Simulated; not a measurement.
Consider Sb2Os.

```cif
data_structure
_symmetry_space_group_name_H-M 'P 1'
_symmetry_Int_Tables_number 1
_cell_length_a 5.9381
_cell_length_b 6.6961
_cell_length_c 3.2044
_cell_angle_alpha 90.000
_cell_angle_beta 90.000
_cell_angle_gamma 90.000
_cell_volume 127.41
loop_
_atom_site_label
_atom_site_type_symbol
_atom_site_fract_x
_atom_site_fract_y
_atom_site_fract_z
_atom_site_occupancy
Sb1 Sb 0.18045 0.35889 0.00000 1
Sb2 Sb 0.81955 0.64111 0.00000 1
Sb3 Sb 0.68045 0.14111 0.50000 1
Sb4 Sb 0.31955 0.85889 0.50000 1
Os1 Os 0.00000 0.00000 0.00000 1
Os2 Os 0.50000 0.50000 0.50000 1
```

Space group Pnnm; computed pressure about 3 GPa in this cell; computed without spin polarisation.

All numbers below come from DFT r2SCAN, scalar-relativistic, plane waves, PAW.

### What can the converged valence pseudo-density and electron localisation function tell about the bonding?

Sb–Os (2.63 Å): ρ is about 0.51 e/Å³ halfway; the ELF is about 0.50 at the midpoint.
Sb–Sb (2.86 Å): ρ at the midpoint is about 0.41 e/Å³; the ELF peaks at about 0.75 between the atoms.

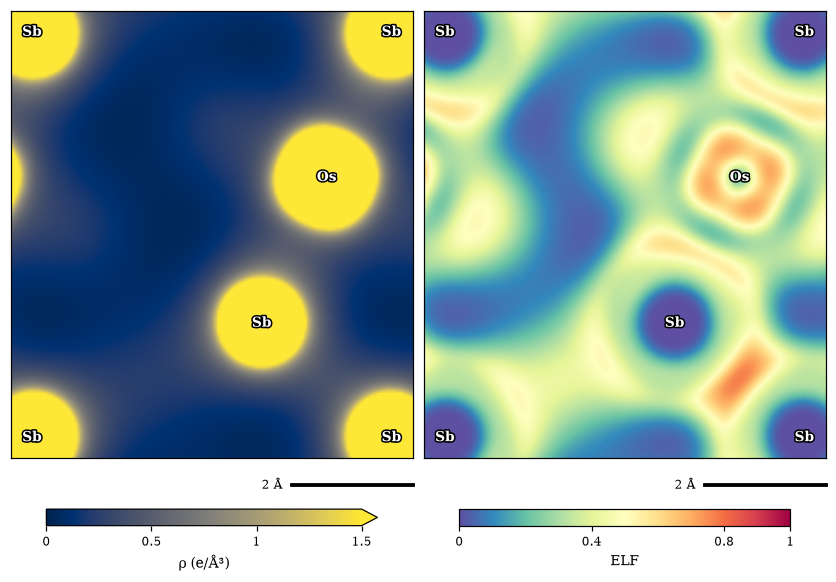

Computed valence pseudo-density and electron localisation function on the (001) plane of the conventional cell, in this order. 

The density is the valence pseudo-density of a PAW calculation; it isn't the true density close to the nuclei.

The r2SCAN single point behind this (6 atoms in its input) took 4 min on one thread of Arm Neoverse N1, with a peak memory of 1 GiB. Command: `dft run input.yaml --threads 1 --pin off --max-ram 2560MiB --backend cpu --events-out ev --progress --plain --runs-dir out`. The host was shared, so the time is rough. The program was a development build.
